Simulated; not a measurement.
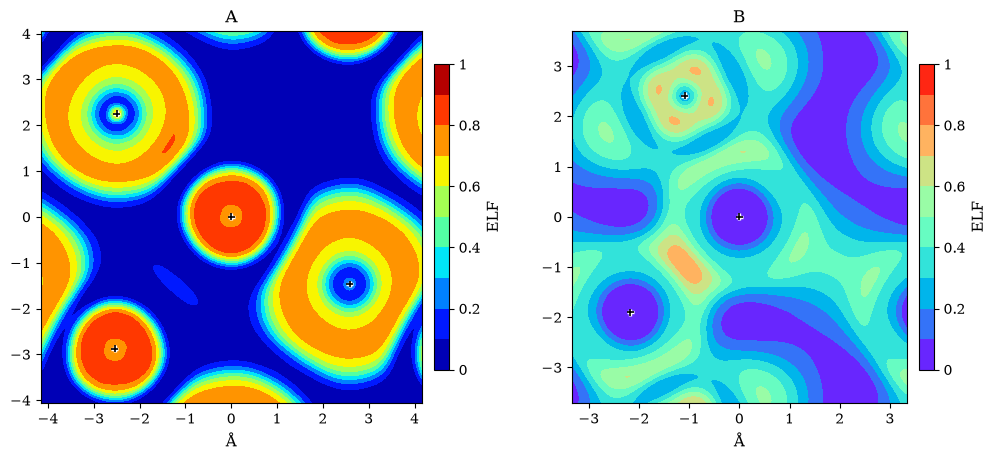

The ELF of 2 systems, each on a plane through atoms (crosses mark nuclei in the plane).

Method: DFT r2SCAN, scalar-relativistic, plane waves, PAW.

System 1: Sb2Os, the (001) plane of the conventional cell. Space group Pnnm; computed without spin polarisation.

System 2: Ca2AsI, the (010) plane of the conventional cell. Space group Cm; changed on purpose from its base cell (all Ca atoms moved -0.050 Å, as atom 1 towards its neighbour atom 3 (As) at 2.919 A).

Which map belongs to which system?

Answer. Panel A is system 2, Ca2AsI: the plane holds Ca, As and I. Ca–I (3.36 Å): the ELF peaks at about 0.80 in the valence shell of I, 1.3 Å from its nucleus, and drops to about 0.05 between the two atoms (an ionic contact with no shared pair). Panel B is system 1, Sb2Os: the plane holds Sb and Os. Sb–Os (2.65 Å): the ELF is about 0.50 at the midpoint.

Wall time of the runs: r2SCAN single point (4 atoms), 82 s on one thread of Arm Neoverse V1; r2SCAN cell relaxation (6 atoms), 7.2 min on one thread of Arm Neoverse N1. Each time covers all that its run computed. The hosts were shared, so the times are rough. The program was a development build.
